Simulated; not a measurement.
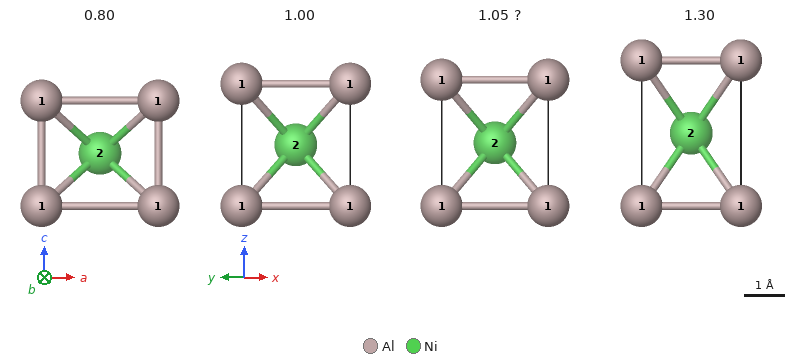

A crystal of AlNi (Cmmm): the ratio of the cell's length along z to its lengths across, counted as 1 for the reference, is changed at fixed volume (a c/a path), with the atoms kept at their fractional coordinates. x, y and z are the Cartesian axes of the input. Style: ball-and-stick. Shown: the cell of the calculation, along the b axis.

Level of theory: DFT r2SCAN, scalar-relativistic, plane waves, PAW. Set-up: plane-wave cutoff 500 eV; k-point mesh 20 × 20 × 18; occupations gaussian; smearing width 0.15 eV; no spin polarisation. Energies (free energies at the smearing named) are counted from the cell as listed in its source, which wasn't relaxed.

```
axial ratio over its reference value  energy change (meV/atom)
                                0.80                       5.8
                                0.85                     −18.0
                                0.92                     −19.8
                                0.96                     −11.9
                                1.00                       0.0
                                1.05                         ?
                                1.10                      40.5
                                1.20                      94.5
                                1.30                     172.8
```

Question: Estimate the missing energy from the other rows, and compare with the calculation.

Answer: A straight line between the two neighbours gives 20.2 meV/atom. A cubic through the four nearest rows (0.96, 1.00, 1.10, 1.20) gives, with Lagrange weights, (−0.2790)(−11.9) + (0.8437)(0.0) + (0.4821)(40.5) + (−0.0469)(94.5) = 18.4 meV/atom. The calculation gives 18.7 meV/atom, so the cubic is 0.3 meV/atom too low and the straight line 1.5 meV/atom too high, as the curve bends upwards here.

The whole profile:

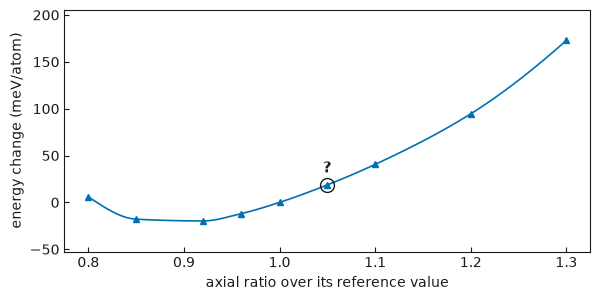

Time and hardware: 9 of the runs behind this (r2SCAN single point; inputs of 2 atoms) needed 94 s to 2.3 min of wall time each (median 1.8 min), on one thread of Intel Xeon at 2.5 GHz (Skylake/Cascade Lake). Launch command: `dft run input.yaml --threads 1 --pin off --max-ram 2560MiB --backend cpu --events-out ev --progress --plain --runs-dir out`. The hosts were shared with other jobs. The program was a development build.
